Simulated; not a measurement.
# ZrO$_{2}$: single-point calculation (part 1 of 2)

- system: ZrO$_{2}$ (36 atoms in the cell)
- method: DFT PBE, scalar-relativistic, plane waves, PAW, no spin polarisation

The structure derives from an entry of the Crystallography Open Database.

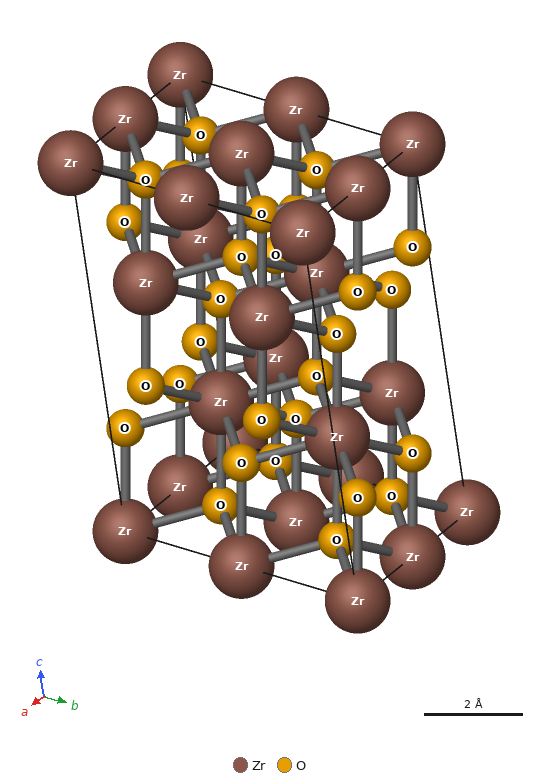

**Figure 1.** The structure (ball-and-stick view of the cell of the calculation, seen slightly off an axis). An atom can appear more than once, as a periodic image.

The input
```yaml
crystal:
  lattice:
    - [-5.07, 5.07, 0.0]
    - [0.0, 5.07, 5.07]
    - [2.535, 7.605, -5.07]
  atoms:
    - { symbol: Zr, position: [0.0, 0.0, 0.0] }
    - { symbol: Zr, position: [0.666667, 0.333333, 0.333333] }
    - { symbol: Zr, position: [0.333333, 0.666667, 0.666667] }
    - { symbol: Zr, position: [0.5, 0.5, 0.0] }
    - { symbol: Zr, position: [0.166667, 0.833333, 0.333333] }
    - { symbol: Zr, position: [0.833333, 0.166667, 0.666667] }
    - { symbol: Zr, position: [0.0, 0.5, 0.0] }
    - { symbol: Zr, position: [0.666667, 0.833333, 0.333333] }
    - { symbol: Zr, position: [0.333333, 0.166667, 0.666667] }
    - { symbol: Zr, position: [0.5, 0.0, 0.0] }
    - { symbol: Zr, position: [0.166667, 0.333333, 0.333333] }
    - { symbol: Zr, position: [0.833333, 0.666667, 0.666667] }
    - { symbol: O, position: [0.791667, 0.333333, 0.083333] }
    - { symbol: O, position: [0.458333, 0.666667, 0.416667] }
    - { symbol: O, position: [0.125, 0.0, 0.75] }
    - { symbol: O, position: [0.291667, 0.833333, 0.083333] }
    - { symbol: O, position: [0.958333, 0.166667, 0.416667] }
    - { symbol: O, position: [0.625, 0.5, 0.75] }
    - { symbol: O, position: [0.791667, 0.833333, 0.083333] }
    - { symbol: O, position: [0.458333, 0.166667, 0.416667] }
    - { symbol: O, position: [0.125, 0.5, 0.75] }
    - { symbol: O, position: [0.291667, 0.333333, 0.083333] }
    - { symbol: O, position: [0.958333, 0.666667, 0.416667] }
    - { symbol: O, position: [0.625, 0.0, 0.75] }
    - { symbol: O, position: [0.375, 0.0, 0.25] }
    - { symbol: O, position: [0.041667, 0.333333, 0.583333] }
    - { symbol: O, position: [0.708333, 0.666667, 0.916667] }
    - { symbol: O, position: [0.875, 0.5, 0.25] }
    - { symbol: O, position: [0.541667, 0.833333, 0.583333] }
    - { symbol: O, position: [0.208333, 0.166667, 0.916667] }
    - { symbol: O, position: [0.375, 0.5, 0.25] }
    - { symbol: O, position: [0.041667, 0.833333, 0.583333] }
    - { symbol: O, position: [0.708333, 0.166667, 0.916667] }
    - { symbol: O, position: [0.875, 0.0, 0.25] }
    - { symbol: O, position: [0.541667, 0.333333, 0.583333] }
    - { symbol: O, position: [0.208333, 0.666667, 0.916667] }
basis:
  ecutwfc: 420
  fft_grid_basis: typed
kpoints:
  mp_grid: { grid: [2, 2, 2] }
hamiltonian:
  xc: pbe
  pseudopotentials: { kind: paw }
scf:
  occupations: { method: gaussian, width: 0.05 }
output:
  forces: true
  stress: false
  eigenvalues: true
  bader: false
  write_density: true
  volumetric_format: npy
```

Launched with:
```bash
dft run input.yaml --threads 4 --pin off --max-ram 10240MiB --backend cpu --events-out ev --progress --plain --runs-dir out
```

Output
```
Warning: the atoms were moved onto the symmetric positions of the space group found under crystal.symmetry.tolerance 1.0e-5 (fractional; no operation is sought that the atoms, as they stand in a round, miss by more than twice it, and no atom is moved by as much as it), and the run uses the moved positions. Before a round's move an operation carried an atom to 7.17e-6 Å from where it should land, the largest such distance. Atom 1 (counting from 0) moved farthest, by 3.59e-6 Å; the longest move in fractions of the cell, of whichever atom, is 0.05 of the tolerance, in 1 round. To run the atoms as typed, lower crystal.symmetry.tolerance until the operations that they miss are no longer found, or set crystal.symmetry.detect: false (a key that needs symmetry detection or time reversal refuses this as the deck is read). The positions used, in the order of the run's atom list: position: [0.0, 0.0, 0.0]; position: [0.6666666666666666, 0.33333333333333337, 0.3333333333333333]; position: [0.3333333333333333, 0.6666666666666666, 0.6666666666666666]; position: [0.5, 0.5, 0.0]; position: [0.16666666666666666, 0.8333333333333334, 0.3333333333333333]; position: [0.8333333333333334, 0.16666666666666666, 0.6666666666666666]; position: [0.0, 0.5, 0.0]; position: [0.6666666666666666, 0.8333333333333334, 0.3333333333333333]; position: [0.3333333333333333, 0.16666666666666666, 0.6666666666666666]; position: [0.5, 0.0, 0.0]; position: [0.16666666666666666, 0.33333333333333337, 0.3333333333333333]; position: [0.8333333333333334, 0.6666666666666666, 0.6666666666666666]; position: [0.7916666666666666, 0.33333333333333337, 0.08333333333333333]; position: [0.4583333333333333, 0.6666666666666666, 0.41666666666666663]; position: [0.125, 0.0, 0.75]; position: [0.2916666666666667, 0.8333333333333334, 0.08333333333333333]; position: [0.9583333333333333, 0.16666666666666666, 0.41666666666666663]; position: [0.625, 0.5, 0.75]; position: [0.7916666666666666, 0.8333333333333334, 0.08333333333333333]; position: [0.4583333333333333, 0.16666666666666666, 0.41666666666666663]; position: [0.125, 0.5, 0.75]; position: [0.2916666666666667, 0.33333333333333337, 0.08333333333333333]; position: [0.9583333333333333, 0.6666666666666666, 0.41666666666666663]; position: [0.625, 0.0, 0.75]; position: [0.375, 0.0, 0.25]; position: [0.04166666666666669, 0.33333333333333337, 0.5833333333333333]; position: [0.7083333333333334, 0.6666666666666666, 0.9166666666666666]; position: [0.875, 0.5, 0.25]; position: [0.5416666666666666, 0.8333333333333334, 0.5833333333333333]; position: [0.20833333333333331, 0.16666666666666666, 0.9166666666666666]; position: [0.375, 0.5, 0.25]; position: [0.04166666666666669, 0.8333333333333334, 0.5833333333333333]; position: [0.7083333333333334, 0.16666666666666666, 0.9166666666666666]; position: [0.875, 0.0, 0.25]; position: [0.5416666666666666, 0.33333333333333337, 0.5833333333333333]; position: [0.20833333333333331, 0.6666666666666666, 0.9166666666666666];
Engine: dft, aarch64-unknown-linux-gnu
Pseudopotentials: kind: paw
Pseudopotential: Zr, paw, valence charge 12, recommended cutoff 420 eV (normal), Zr.paw
Pseudopotential: O, paw, valence charge 6, recommended cutoff 420 eV (normal), O.paw
Functional definition: PBE
  parameter kappa = 0.804
  parameter beta = 0.06672455060314922
  exchange = pbe_x(kappa = kappa, mu = beta*pi^2/3)
  correlation = pbe_c(beta = beta)
Crystal: 36 atoms, lattice volume = 390.972 Å³
Basis set: ecut = 420 eV, 7567 PW (Γ), exchange–correlation on 96×96×128 points (8 copies of the dense FFT grid, shifted against one another)
Bands: 180, of which v1, the nominal top of the filled ones, is band 144 counted from 1 (143 counted from 0)
Symmetry: 48 space group operations
Space group: Fm-3m (ITA 225), of the structure as read, at distance tolerance 7.3e-5 Å
k-points: 6 of 8
Non-local potential: Zr, projectors of the file, l = 0: 3, l = 1: 2, l = 2: 2, l = 3: 2
Non-local potential: O, projectors of the file, l = 0: 2, l = 1: 2, l = 2: 1
PAW form: soft (Blöchl's): semilocal exchange-correlation on the pseudo side does not see the compensation charge
PAW one-centre angular grid: Zr, 590 points (default); XC on 64 Gauss nodes
PAW one-centre angular grid: O, 110 points (default); XC on 64 Gauss nodes
Initial density: superposition of atomic densities (neutral atoms: chi_scale 0, normalization atom), corrected by the library's trained network
Initial wavefunctions: pseudopotential atomic-orbital guess
Functional: x = pbe(κ = 0.804, μ = 0.2195149727645171), c = pbe(β = 0.06672455060314922)
SCF iter   1: F=—  HF=-63885.623209 eV  |F-HF|=—  |Δ(HF+E_count)|=         —  Δρ=2.20e-3  dr2=1.21e-2  ethr=1.77e-3  ⟨swp⟩=5.2  Hψ=4053  notcnv=0  defer=24
preconditioner: auto → Resta (q_TF=auto, 2.593 Å⁻¹)  ε∞=4.3  [insulator: Δε(μ)=3.425 eV  Ē_g=16.691 eV  σ=0.050 eV  W_gap=1.00  n_scr=108 (ndim 8)  ℏωp=30.5 eV  f_vac=0.023  D(μ)=0.00/eV (n_scr^D=0)  ε∞_Penn≈4.3]
SCF iter   2: F=—  HF=-63885.619946 eV  |F-HF|=—  |Δ(HF+E_count)|=   3.26e-3  Δρ=8.91e-4  dr2=9.75e-4  ethr=4.20e-6  ⟨swp⟩=2.0  Hψ=2106  notcnv=0  defer=34
SCF iter   3: F=—  HF=-63885.620669 eV  |F-HF|=—  |Δ(HF+E_count)|=   7.23e-4  Δρ=4.64e-4  dr2=2.21e-4  ethr=3.39e-7  ⟨swp⟩=2.0  Hψ=1490  notcnv=0
automatic band count: iteration 3 solves 166 bands in place of 180: the levels show a gap, and the empty bands left out lie too high to hold charge; the band table lists the bands solved (type scf.n_extra_bands for more)
SCF iter   4: F=—  HF=-63885.621175 eV  |F-HF|=—  |Δ(HF+E_count)|=   5.07e-4  Δρ=1.73e-4  dr2=3.33e-5  ethr=7.68e-8  ⟨swp⟩=2.7  Hψ=2050  notcnv=0
SCF iter   5: F=—  HF=-63885.622009 eV  |F-HF|=—  |Δ(HF+E_count)|=   8.34e-4  Δρ=3.20e-5  dr2=1.48e-6  ethr=1.16e-8  ⟨swp⟩=2.0  Hψ=1779  notcnv=0
SCF iter   6: F=-63885.622012 eV  HF=-63885.622012 eV  |F-HF|=3.44e-8  |Δ(HF+E_count)|=   3.17e-6  Δρ=3.08e-6  dr2=3.14e-8  ethr=3.47e-11  ⟨swp⟩=7.2  Hψ=4742  notcnv=0
SCF 1 converged in 6 iterations: F = -63885.622012 eV  dr2 = 3.14e-8
  greatest PAW one-centre occupation: 0.995 electrons in one spin orbital (limit 2), on the Zr atom at site 11 (counted from 0), in its partial waves of l = 0
```

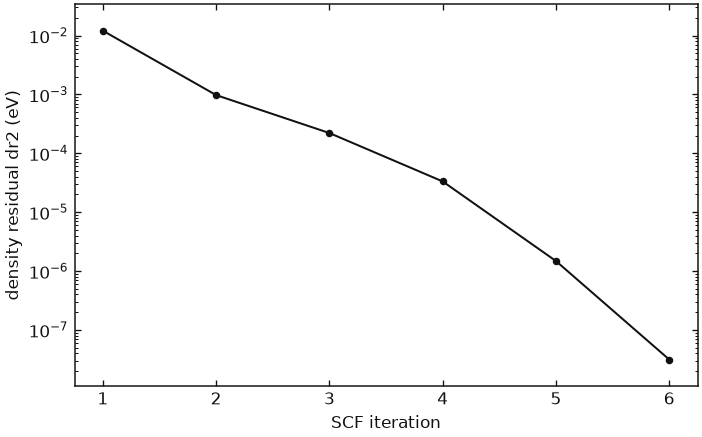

**Figure 2.** Convergence of the self-consistent field: density residual dr2 against the SCF iteration. The residual falls at every step.

```
SCF converged after 6 iterations
Free energy (F): -63885.622012 eV
Harris-Foulkes:  -63885.622012 eV  (|F-HF|=3.44e-8)
Internal energy: -63885.622012 eV  (E = F + TS)
E sigma→0 (E₀):  -63885.622012 eV
Fermi energy:    14.042053 eV
--- Per-component energies (eV) ---
  E_band       = -675.028022
  E_kinetic    = 8269.287000
  E_local      = -13571.268364  (includes V_loc(G=0)·N_el)
  E_nonlocal   = 2054.268928
  E_hartree    = 4487.540415
  E_xc         = -3749.005876
  E_vxc        = -4601.554240  (∫ρ·V_xc dr)
  E_paw        = -39227.489277  (= ΣΔE_a)
  E_vpaw       = -1800.916930  (= ΣTr[D̂ρ^β])
  E_aug_tail   = 0.060684  (compensation charges beyond the density's cutoff)
  E_ewald      = -22149.015522
  E_smearing   = -0.000000  (= −TS)
  E_closure    = -0.000000  (closes the sum)
  Σ components = -63885.622012   (vs F -63885.622012, Δ=0.00e0)
--- Forces (eV/Å), atoms counted from 1 ---
  atom   1  Zr     0.00000000     0.00000000     0.00000000
  atom   2  Zr    -0.00000000    -0.00000000     0.00000000
  atom   3  Zr     0.00000000     0.00000000    -0.00000000
  atom   4  Zr     0.00000000    -0.00000000     0.00000000
  atom   5  Zr    -0.00000000    -0.00000000    -0.00000000
  atom   6  Zr    -0.00000000     0.00000000     0.00000000
  atom   7  Zr     0.00000000     0.00000000     0.00000000
  atom   8  Zr    -0.00000000    -0.00000000     0.00000000
  atom   9  Zr     0.00000000    -0.00000000     0.00000000
  atom  10  Zr     0.00000000     0.00000000    -0.00000000
  atom  11  Zr    -0.00000000    -0.00000000    -0.00000000
  atom  12  Zr    -0.00000000     0.00000000     0.00000000
  atom  13  O     -0.00077040    -0.00077040     0.00063224
  atom  14  O     -0.00077040    -0.00077040     0.00063224
  atom  15  O     -0.00077040    -0.00077040     0.00063224
  atom  16  O     -0.00077040    -0.00077040     0.00063224
  atom  17  O     -0.00077040    -0.00077040     0.00063224
  atom  18  O     -0.00077040    -0.00077040     0.00063224
  atom  19  O     -0.00077040    -0.00077040     0.00063224
  atom  20  O     -0.00077040    -0.00077040     0.00063224
  atom  21  O     -0.00077040    -0.00077040     0.00063224
  atom  22  O     -0.00077040    -0.00077040     0.00063224
  atom  23  O     -0.00077040    -0.00077040     0.00063224
  atom  24  O     -0.00077040    -0.00077040     0.00063224
  atom  25  O      0.00077040     0.00077040    -0.00063224
  atom  26  O      0.00077040     0.00077040    -0.00063224
  atom  27  O      0.00077040     0.00077040    -0.00063224
  atom  28  O      0.00077040     0.00077040    -0.00063224
  atom  29  O      0.00077040     0.00077040    -0.00063224
  atom  30  O      0.00077040     0.00077040    -0.00063224
  atom  31  O      0.00077040     0.00077040    -0.00063224
  atom  32  O      0.00077040     0.00077040    -0.00063224
  atom  33  O      0.00077040     0.00077040    -0.00063224
  atom  34  O      0.00077040     0.00077040    -0.00063224
  atom  35  O      0.00077040     0.00077040    -0.00063224
  atom  36  O      0.00077040     0.00077040    -0.00063224
  max |Σ_I F_I| component: 5.31e-18 eV/Å
--- Band table (eV; the first three rows and the last of 6) ---
```

The run behind this (36 atoms in its input) took 11 s on 4 threads of Arm Neoverse N1, with a peak memory of 1.7 GiB. The host was shared with other jobs. The program was a development build.
